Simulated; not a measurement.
The calculation's input:

```
crystal:
  lattice:
    - [3.979049974, -3.9720064195, 0.0585158871]
    - [3.979049974, 3.9720064195, 0.0585158871]
    - [-3.911193792, 0.0, 3.918432703]
  atoms:
    - { symbol: Ge, position: [0.2723081257, 0.2723081257, 0.497484667] }
    - { symbol: Ge, position: [0.7276918743, 0.7276918743, 0.502515333] }
    - { symbol: Pt, position: [0.2667595211, 0.7332404789, 0.5] }
    - { symbol: Pt, position: [0.7332404789, 0.2667595211, 0.5] }
    - { symbol: Pt, position: [0.7214531197, 0.7214531197, 0.0505476233] }
    - { symbol: Pt, position: [0.2785468803, 0.2785468803, 0.9494523767] }
    - { symbol: Pt, position: [0.8022141951, 0.1977858049, 0.0] }
    - { symbol: Pt, position: [0.1977858049, 0.8022141951, 0.0] }
basis:
  ecutwfc: 420
kpoints:
  mp_grid: { grid: [8, 8, 8] }
hamiltonian:
  xc: pbe
scf:
  occupations: { method: gaussian, width: 0.15 }
output:
  forces: true
  stress: true
  eigenvalues: true
  write_density: true
  write_potential: true
  elf: true
  volumetric_format: npy
```

Run with:

```sh
dft run input.yaml --threads 2 --pin off --max-ram 5120MiB --backend cpu --events-out ev --progress --plain --runs-dir out
```

Below, planes, directions and counts refer to the conventional cell (a = 7.96 Å, b = 7.94 Å, c = 5.54 Å, α = 90.00°, β = 134.08°, γ = 90.00°).

Space group C2/m; a cell that goes back to a database of computed crystals (as listed there, or changed since), not necessarily the ambient phase.

Method: DFT PBE, scalar-relativistic, plane waves, PAW.

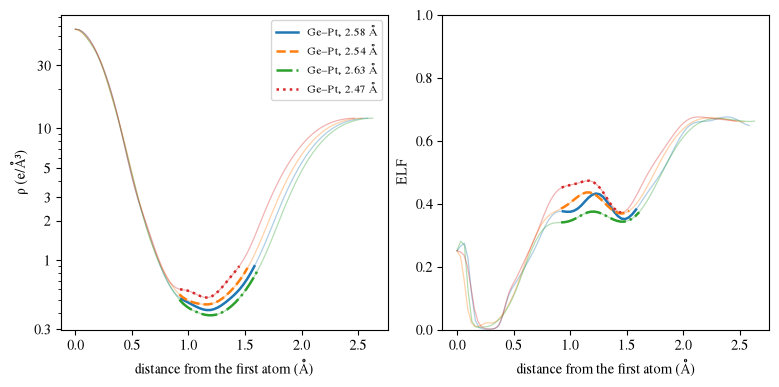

GePt3. Valence pseudo-density and electron localisation function along straight lines between neighbouring atoms. Thin, pale parts lie inside the atomic spheres.

In a PAW calculation such maps are meaningful between the atoms, not at the nuclei.

### Compare the contacts.

Ge–Pt (2.58 Å): the density is about 0.46 e/Å³ at the midpoint; the ELF is about 0.40 at the midpoint.
Ge–Pt (2.54 Å): ρ at the midpoint is about 0.49 e/Å³; the ELF is about 0.40 at the midpoint.
Ge–Pt (2.63 Å): the density is about 0.41 e/Å³ at the midpoint; the ELF is about 0.35 at the midpoint.
Ge–Pt (2.47 Å): the density is about 0.55 e/Å³ at the midpoint; the ELF is about 0.45 at the midpoint.

Run time: the PBE single point behind this (8 atoms in its input) took 34 s (wall time) on 2 threads of Intel Xeon Platinum 8488C (Sapphire Rapids), with a peak memory of 1.2 GiB. The host was shared, and the program was a development build.
